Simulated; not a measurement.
# Si: what the fields show

The calculation's input:

```
crystal:
  lattice:
    - [2.1950119205, 0.0, -3.1419082324]
    - [-3.3200379563, -5.7504456475, 0.0180644489]
    - [-3.3200379563, 5.7504456475, 0.0180644489]
  atoms:
    - { symbol: Si, position: [0.875047384, 0.4583883921, 0.7917217255] }
    - { symbol: Si, position: [0.875047384, 0.7917217255, 0.4583883921] }
    - { symbol: Si, position: [0.875047384, 0.1250550588, 0.1250550588] }
    - { symbol: Si, position: [0.124952616, 0.2082782745, 0.5416116079] }
    - { symbol: Si, position: [0.124952616, 0.5416116079, 0.2082782745] }
    - { symbol: Si, position: [0.124952616, 0.8749449412, 0.8749449412] }
basis:
  ecutwfc: 420
kpoints:
  mp_grid: { grid: [12, 8, 8] }
hamiltonian:
  xc: pbe
  dispersion: d3bj
scf:
  occupations: { method: gaussian, width: 0.01 }
output:
  forces: true
  stress: true
  eigenvalues: true
  write_density: true
  write_potential: true
  elf: true
  volumetric_format: npy
relax:
  adjacent_minimum: "off"
  f_tol: 0.015
  max_steps: 60
  cell: { stress_tol: 0.15 }
```

Launched as:

```sh
dft run input.yaml --threads 1 --pin off --max-ram 2560MiB --backend cpu --events-out ev --progress --plain --runs-dir out
```

The fields are those of the relaxed geometry.

Space group Fd-3m; a cell that goes back to a database of computed crystals (as listed there, or changed since), not necessarily the ambient phase.

Theory: DFT PBE+D3(BJ), scalar-relativistic, plane waves, PAW.

The density is the valence pseudo-density of a PAW calculation; it isn't the true density close to the nuclei.

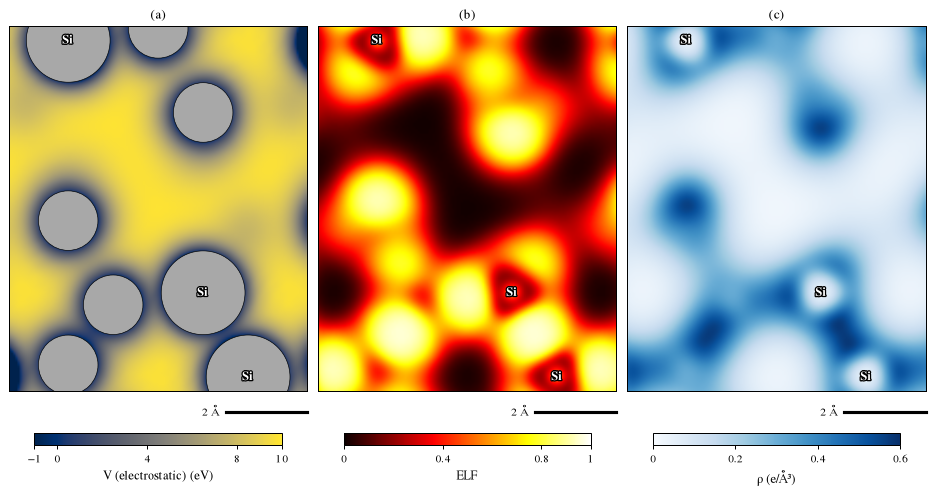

Figure 1. (a) electrostatic potential energy of an electron; (b) electron localisation function; (c) valence electron density on the (110) plane of the calculation cell. Grey discs cover the atomic cores in the potential map.

What does the map show?

- Atoms in the plane: Si.
- Atoms just off the plane (Si, 0.7 Å away) can leave unmarked features too.
- Si–Si (2.35 Å): ρ is about 0.57 e/Å³ halfway; the ELF peaks at about 0.95 between the atoms; a covalent bond.
- Between the atoms the lowest density in this plane is 0.02 e/Å³.
- Outside the cores the potential energy rises away from the atoms and is highest about 2.3 Å from the nearest atoms; its zero is arbitrary.

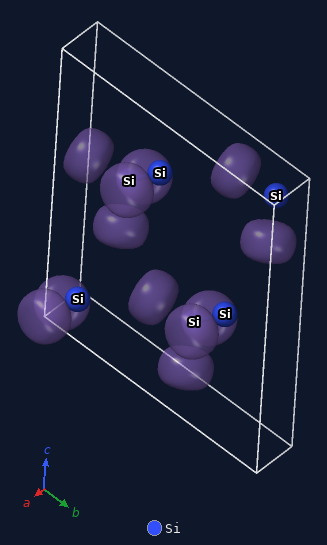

Figure 2. Isosurface of the electron localisation function at 0.8 (purple), seen slightly off an axis. Only the valence region is drawn (cores and ρ < 0.01 e/Å³ removed). Sticks mark near contacts.

Describe the localisation domains.

The ELF exceeds this value in twelve regions between bonded Si–Si atoms (shared pairs), counted in one cell of 6 atoms. Any copies at cell faces, edges or corners count once.

Does the calculation give a band gap?

It is gapped, with a Kohn–Sham gap of 0.60 eV on the k-point mesh (the band edges may lie off the mesh, which would make the gap smaller).

The PBE+D3(BJ) cell relaxation behind this (6 atoms in its input) took 32 s of wall time on one thread of Intel Xeon 6975P-C (Granite Rapids), with a peak memory of 0.7 GiB. The host was shared, so the time is rough. The program was a development build.
